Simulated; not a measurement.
Input

```
crystal:
  lattice:
    - [3.7969546536, 0.0, 0.0]
    - [-1.8984773268, 3.2882591871, 0.0]
    - [0.0, 0.0, 4.9172406127]
  atoms:
    - { symbol: Pt, position: [0.0, 0.0, 0.0] }
    - { symbol: Se, position: [0.6666666667, 0.3333333333, 0.7393682785] }
    - { symbol: Se, position: [0.3333333333, 0.6666666667, 0.2606317215] }
basis:
  ecutwfc: 420
kpoints:
  mp_grid: { grid: [18, 18, 12] }
hamiltonian:
  xc: pbesol
scf:
  occupations: { method: gaussian, width: 0.1 }
output:
  forces: true
  stress: true
  eigenvalues: true
  write_density: true
  write_potential: true
  elf: true
  volumetric_format: npy
relax:
  adjacent_minimum: "off"
  f_tol: 0.008
  max_steps: 40
```

Launched as:

```sh
dft run input.yaml --threads 1 --pin off --max-ram 2560MiB --backend cpu --events-out ev --progress --plain --runs-dir out
```

Below, planes, directions and counts refer to the conventional cell (a = 3.80 Å, b = 3.80 Å, c = 4.92 Å, α = 90.00°, β = 90.00°, γ = 120.00°).

The fields are those of the run's last geometry, not of the input's.

Space group P-3m1; a structure from a database of computed crystals, not necessarily the ambient phase; changed on purpose from its base cell (equal strain along all axes, cell held, atoms relaxed: +1.0 %); computed pressure about −2 GPa in this cell.

All numbers below come from DFT PBEsol, scalar-relativistic, plane waves, PAW.

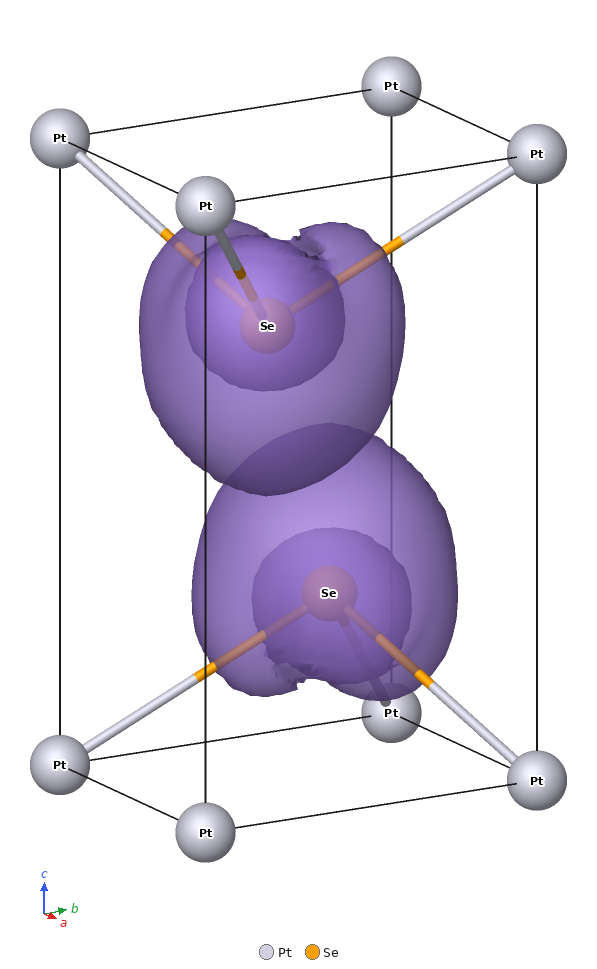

PtSe$_{2}$. Isosurface of the electron localisation function at 0.7 (purple), seen slightly off an axis. Core shells and regions of very low density are left out. Sticks mark near contacts.

**Describe the localisation domains.**

The surface consists of two regions wrapped around Se (the valence shell of each), counted in one cell of 3 atoms. Any copies at cell faces, edges or corners count once. Profiles from the grid: Pt–Se (2.52 Å): the ELF is about 0.50 at the midpoint.

Run time: the PBEsol relaxation behind this (3 atoms in its input) took 92 s (wall time) on one thread of Intel Xeon Platinum 8488C (Sapphire Rapids), with a peak memory of 0.82 GiB. The host was shared, and the program was a development build.
